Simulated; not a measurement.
Input of the run:

```
crystal:
  lattice:
    - [4.7737242816, 0.0, 0.0]
    - [0.0, 4.7737242816, 0.0]
    - [0.0, 0.0, 4.7737242816]
  atoms:
    - { symbol: Ca, position: [0.0, 0.0, 0.0] }
    - { symbol: Sn, position: [0.0, 0.5, 0.5] }
    - { symbol: Sn, position: [0.5, 0.0, 0.5] }
    - { symbol: Sn, position: [0.5, 0.5, 0.0] }
basis:
  ecutwfc: 500
kpoints:
  mp_grid: { grid: [10, 10, 10] }
  band_path:
    path:
      - [[0.0, 0.0, 0.0], [0.0, 0.5, 0.0], [0.5, 0.5, 0.0], [0.0, 0.0, 0.0], [0.5, 0.5, 0.5], [0.0, 0.5, 0.0]]
      - [[0.5, 0.5, 0.5], [0.5, 0.5, 0.0]]
    npoints: 14
hamiltonian:
  xc: r2scan
scf:
  occupations: { method: gaussian, width: 0.1 }
output:
  forces: true
  stress: true
  eigenvalues: true
  populations: true
  dos: { projected: true, de: 0.02, nscf_kmesh: { grid: [15, 15, 15] } }
  bader: true
```

Predict the main features of the band structure and density of states. The path is Γ–X–M–Γ–R–X|R–M.

A metal: bands cross the Fermi level along this path. At M the nearest levels lie 0.54 eV below and 0.07 eV above the Fermi level. The density of states at the Fermi level isn't well fixed here: it changes fast, and within 0.3 eV it runs from 0.63 to 1.8 per eV and cell. By projected weight, the states within 0.3 eV of the Fermi level are Sn 5p (85 %).

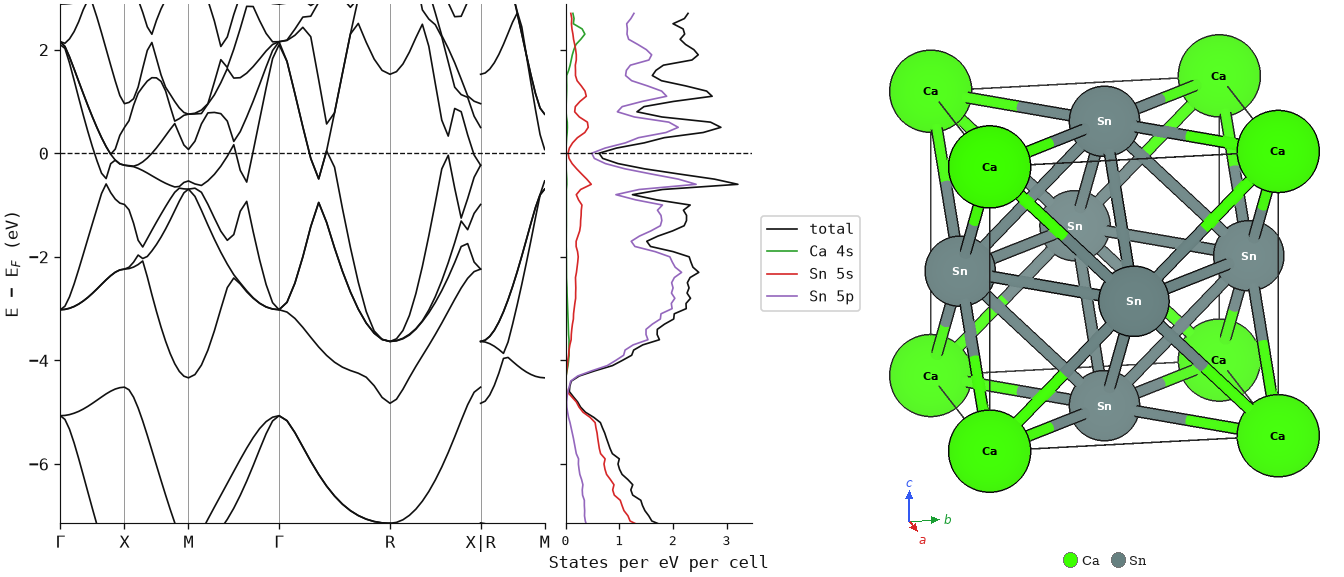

Band structure and density of states, beside the structure. Energies are counted from the Fermi level. The partial curves are projected on Löwdin-orthogonalised atomic shells.

(Drawn from a calculation with the program.)

Time and hardware: the r2SCAN single point behind this (4 atoms in its input) took 74 s on one thread (processor not recorded). The program was a development build.
